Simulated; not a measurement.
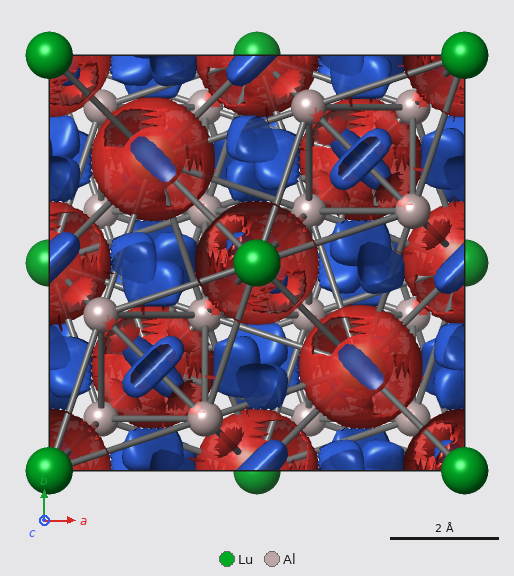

LuAl2. Bonding charge density, ρ(crystal) − Σ ρ(neutral atoms): blue surfaces at +0.03 and red ones at −0.03 e/Å³, in the conventional cell seen along the c axis (the regions close to the nuclei are left out). Cores are masked to 1.0 Å (Lu) and 0.8 Å (Al).

Space group Fd-3m. The cell comes from a database of computed structures, not from a measurement.

Method: DFT r2SCAN, scalar-relativistic, plane waves, PAW.

Core electrons are frozen (PAW), so the fields are smoothed inside the atomic spheres.

```
Lu Al
1.0
     7.71233    0.00000    0.00000
     0.00000    7.71233    0.00000
     0.00000    0.00000    7.71233
Lu Al
8 16
Direct
  0.00000 0.00000 0.00000
  0.50000 0.50000 0.00000
  0.50000 0.00000 0.50000
  0.00000 0.50000 0.50000
  0.25000 0.25000 0.25000
  0.75000 0.75000 0.25000
  0.75000 0.25000 0.75000
  0.25000 0.75000 0.75000
  0.62500 0.12500 0.12500
  0.12500 0.62500 0.12500
  0.12500 0.12500 0.62500
  0.62500 0.62500 0.62500
  0.62500 0.37500 0.37500
  0.12500 0.87500 0.37500
  0.12500 0.37500 0.87500
  0.62500 0.87500 0.87500
  0.87500 0.12500 0.37500
  0.37500 0.62500 0.37500
  0.37500 0.12500 0.87500
  0.87500 0.62500 0.87500
  0.87500 0.37500 0.12500
  0.37500 0.87500 0.12500
  0.37500 0.37500 0.62500
  0.87500 0.87500 0.62500
```

**What does the deformation density say about the bonding?**

Al–Al (2.73 Å): Δρ is +0.03 e/Å³ at the midpoint. Al–Lu (3.20 Å): Δρ is about zero at the midpoint. Lu–Lu (3.34 Å): Δρ is −0.014 e/Å³ at the midpoint. Over the whole cell, outside the masked cores, the largest gain, 0.04 e/Å³, lies 1.5 Å from an aluminium nucleus, and the largest loss lies at the edge of the masked core of Lu. In all about 0.19 e an atom is rearranged against the free atoms. Bader charges: Lu +1.30 and Al −0.65 e. Among metals such charges hang on how the charge between the atoms is shared out.

**Metal or insulator at this level?**

It is a metal at this level of theory.

Cost of the run: 44 s on 2 threads of Arm Neoverse N1, with other jobs on the host, peak memory 0.7 GiB.
